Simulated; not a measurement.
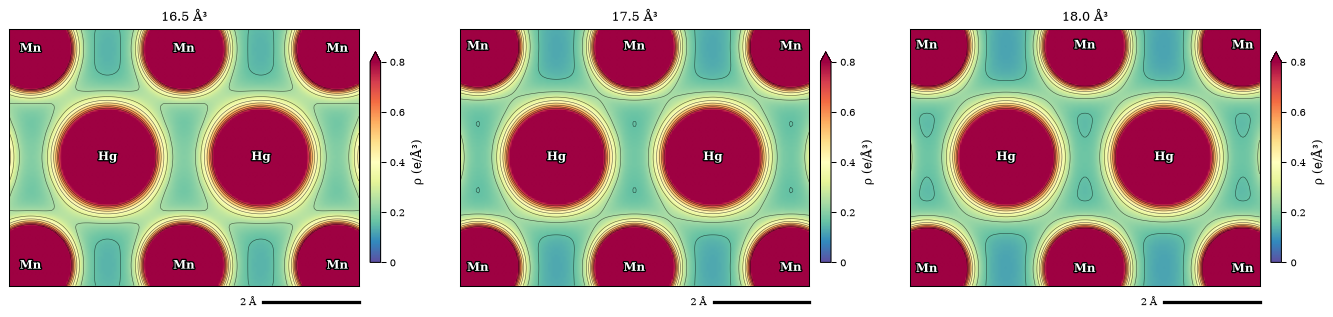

MnHg. The valence pseudo-density of cells scaled evenly to different volumes (given per atom above each panel), on the (011̄) plane of each (indices in the axes of the cell below), at one length scale and on one colour scale.

Spin-polarised.

Level of theory: DFT PBEsol, scalar-relativistic, plane waves, PAW.

The largest cell:

```
Mn Hg
1.0
     3.30295    0.00000    0.00000
     0.00000    3.30295    0.00000
     0.00000    0.00000    3.30295
Mn Hg
1 1
Direct
  0.50000 0.50000 0.50000
  0.00000 0.00000 0.00000
```

| volume (Å³/atom) | Mn–Hg contact in the plane (Å) | ρ at its midpoint (e/Å³) | pressure (GPa) | largest moment (μB) | 
| --- | --- | --- | --- | --- |
| 16.49 | 2.777 | 0.281 | 3.5 | 3.62 | 
| 17.00 | 2.805 | ? | ? | ? | 
| 17.51 | 2.833 | 0.256 | −2.4 | 3.76 | 
| 18.02 | 2.860 | 0.245 | −4.1 | 3.85 | 

**Estimate the missing row, and compare with the calculation.**

Over the known rows ln ρ falls by 1.65 per Å of Mn–Hg distance (a least-squares line), which gives 0.268 e/Å³ at 2.805 Å; the calculation gives 0.268 e/Å³. For the pressure, a straight line in volume between the neighbouring rows gives 0.5 GPa; the calculation gives 0.0, lower because pressure rises ever faster on compression. For the largest moment, a straight line in volume between the neighbouring rows gives 3.69 μB; the calculation gives 3.67.

Run times: 4 timed runs behind this (inputs of 2 atoms) took 9 to 24 s of wall time each, on one thread of Arm Neoverse V2. Launch command: `dft run input.yaml --threads 1 --pin off --max-ram 2560MiB --backend cpu --events-out ev --progress --plain --runs-dir out`. The hosts were shared, so the times are rough. The program was a development build.
